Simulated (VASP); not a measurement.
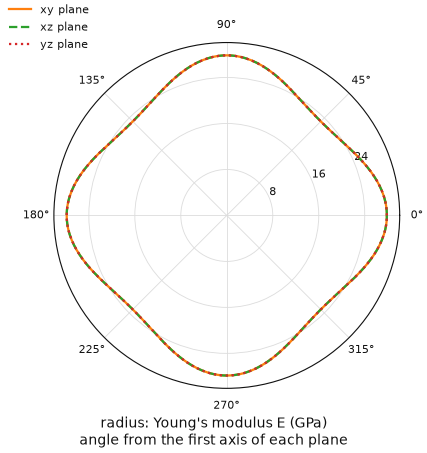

The plot gives the computed Young's modulus as a function of direction in the xy, xz and yz planes.

How it was computed, with VASP 6.6.1: plane-wave DFT, no spin polarisation; elastic constants in Voigt order on the axes of the given cell. Level: PBEsol.

Question: For which of these solids was it computed?
A. CsBr, Pm-3m (No. 221), 38.2 Å³/atom
B. BaS, Fm-3m (No. 225), 32.2 Å³/atom
C. BAs, F-43m (No. 216), 13.5 Å³/atom

Answer: A, CsBr: E along x, y, z: 27.9, 27.9, 27.9 GPa. The others give: BaS, E along x, y, z: 101, 101, 101 GPa; BAs, E along x, y, z: 248, 248, 248 GPa.

Timing: 3 timed runs behind this (PBEsol elastic-constant; inputs of 2 atoms) took 3.1 to 8.1 min of wall time each, on one MPI rank of various AMD EPYC and Intel Xeon processors. The hosts were shared, so the times are rough.
